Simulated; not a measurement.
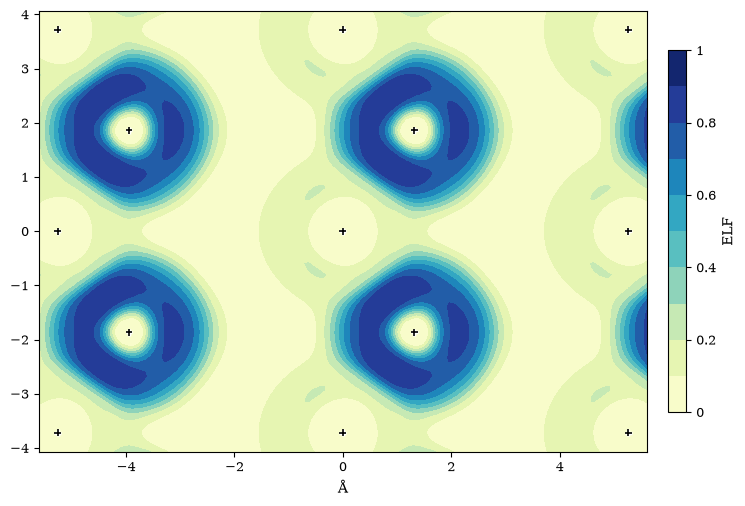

The ELF on a plane through atoms (crosses mark nuclei in the plane).

The calculation used DFT PBE, scalar-relativistic, plane waves, PAW.

Candidates:
A. ZnS, a = 5.26 Å, b = 5.26 Å, c = 5.26 Å, α = 90.00°, β = 90.00°, γ = 90.00°. Space group F-43m; a generated structure, not necessarily the stable one; changed on purpose from its base cell (volume × 0.92); computed pressure about 9 GPa in this cell.
B. SrRh2, a = 7.75 Å, b = 7.75 Å, c = 7.75 Å, α = 90.00°, β = 90.00°, γ = 90.00°. Space group Fd-3m; computed without spin polarisation.

### Which system is this?

Candidate A: ZnS on the (011) plane of the conventional cell, which holds Zn and S. Zn–S (2.28 Å): the ELF peaks at about 0.90 in the valence shell of S, 0.8 Å from its nucleus, and is about 0.55 at the midpoint.

Wall-clock times: PBE single point (2 atoms), 6.4 s on one thread; PBE cell relaxation (6 atoms), 28 s on 8 threads. They ran on Arm Neoverse V1. This isn't a like-for-like benchmark. The hosts were shared, so the times are rough. The program was a development build.
